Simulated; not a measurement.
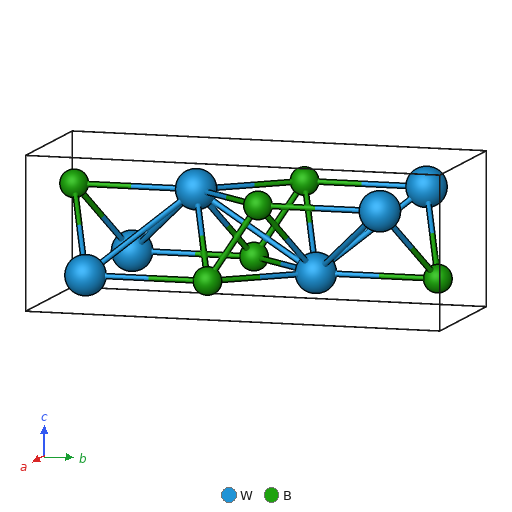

System: BW, space group Cmcm (No. 63). The picture shows the conventional cell.

The given structure:
```cif
data_structure
_symmetry_space_group_name_H-M 'P 1'
_symmetry_Int_Tables_number 1
_cell_length_a 4.5262
_cell_length_b 4.5262
_cell_length_c 3.0951
_cell_angle_alpha 90.000
_cell_angle_beta 90.000
_cell_angle_gamma 139.113
_cell_volume 41.50
loop_
_atom_site_label
_atom_site_type_symbol
_atom_site_fract_x
_atom_site_fract_y
_atom_site_fract_z
_atom_site_occupancy
W1 W 0.14461 0.85539 0.25000 1
W2 W 0.85539 0.14461 0.75000 1
B1 B 0.43898 0.56102 0.25000 1
B2 B 0.56102 0.43898 0.75000 1
```

Computed with an electronic-structure code: plane-wave DFT, no spin polarisation; energies at scaled volumes of the given cell, shape and fractions fixed, counted from the fit's minimum, third-order Birch-Murnaghan fit. Level: LDA.

| setting | value |
| --- | --- |
| k mesh | 9×9×9 |
| occupations | Fermi–Dirac |
| smearing width | 0.05 eV |
| potentials | built-in PAW |
| wave cutoff | 420 eV |
| density cutoff | 1680 eV |

What does the calculation give for the energy and pressure against volume? The volume takes the values 9.75, 9.96, 10.17, 10.38, 10.58, 10.79, 11.00 Å³/atom.

A third-order Birch–Murnaghan fit gives V0 = 10.09 Å³/atom, B0 = 375 GPa and B′ = 4.2. The energy is 13.74 meV/atom at volume 9.75 Å³/atom and 82.92 meV/atom at 11.00 Å³/atom; the lowest computed point is at volume 10.17 Å³/atom (0.75 meV/atom). The pressure falls from 13.55 GPa at volume 9.75 Å³/atom to −27.07 GPa at 11.00 Å³/atom, and changes sign near 10.09 Å³/atom.

```
volume (Å³/atom)  energy (meV/atom)  pressure (GPa)
            9.75              13.74           13.55
            9.96               1.90            4.87
           10.17               0.75           -2.94
           10.38               9.19           -9.97
           10.58              26.26          -16.29
           10.79              51.10          -21.97
           11.00              82.92          -27.07
```

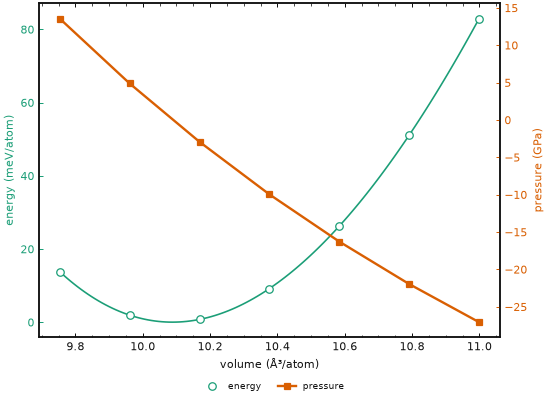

Caveats: shape and atomic fractions are frozen while scaling, which makes layered, chain and framework solids too stiff.

Cost: the LDA equation of state behind this (4 atoms in its input) took 20 s (wall time) on 2 threads of AMD EPYC 7R13 (Zen 3). The host was shared, and the program was a development build.
